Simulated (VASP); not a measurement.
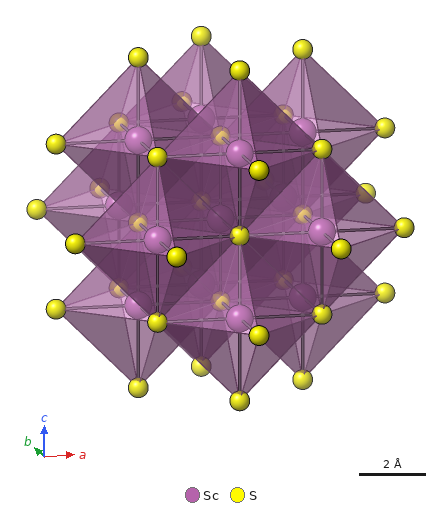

A crystal of ScS (set up in Fm-3m), before the relaxation. The picture is a polyhedral view of the conventional cell (4 times the calculation's cell), seen slightly off an axis. Lengths and directions refer to the drawn axes.

The run lets cell and atoms move.

Level of theory: VASP, Kohn-Sham DFT of a periodic cell, PBEsol, VASP PAW PBE potentials, recommended.

The input:
```
SYSTEM = ScS
PREC = Accurate
ENCUT = 250
EDIFF = 1E-7
ISMEAR = 0
SIGMA = 0.1
LREAL = .False.
LASPH = .True.
NELM = 100
ALGO = Fast
ISIF = 3
LWAVE = .False.
LCHARG = .False.
GGA = PS
IBRION = 2
NSW = 80
EDIFFG = -0.002
```

Command:
```bash
cat potpaw_PBE.64/Sc_sv/POTCAR potpaw_PBE.64/S/POTCAR > POTCAR
mpirun -np 1 vasp_std > vasp.out
```

The structure:
```
CELL_PARAMETERS angstrom
0.00000 2.58300 2.58300
2.58300 0.00000 2.58300
2.58300 2.58300 0.00000
ATOMIC_POSITIONS crystal
Sc 0.50000 0.50000 0.50000
S 0.00000 0.00000 0.00000
```

### What does the optimiser find from here?

Over 2 geometry steps the energy falls by 4.5 meV per cell of the calculation. All forces vanish by symmetry, so only the cell relaxes. The pressure goes from −2.20 to 0.01 GPa. The atoms keep their places relative to the cell (all moves are under 0.005 Å). Cell: a = b = c 5.166 → 5.133 Å (−0.6 %). Volume −1.9 %. Among the contacts that change: S–Sc 2.583 → 2.567 Å. The space group stays Fm-3m (No. 225). It ran on 1 thread of AMD EPYC 7R13 Processor (Zen 3), on a shared host.

Time and hardware: the PBEsol cell relaxation behind this (2 atoms in its input) took 57 s (wall time) on one MPI rank of AMD EPYC 7R13 (Zen 3). The machine was shared with other jobs.
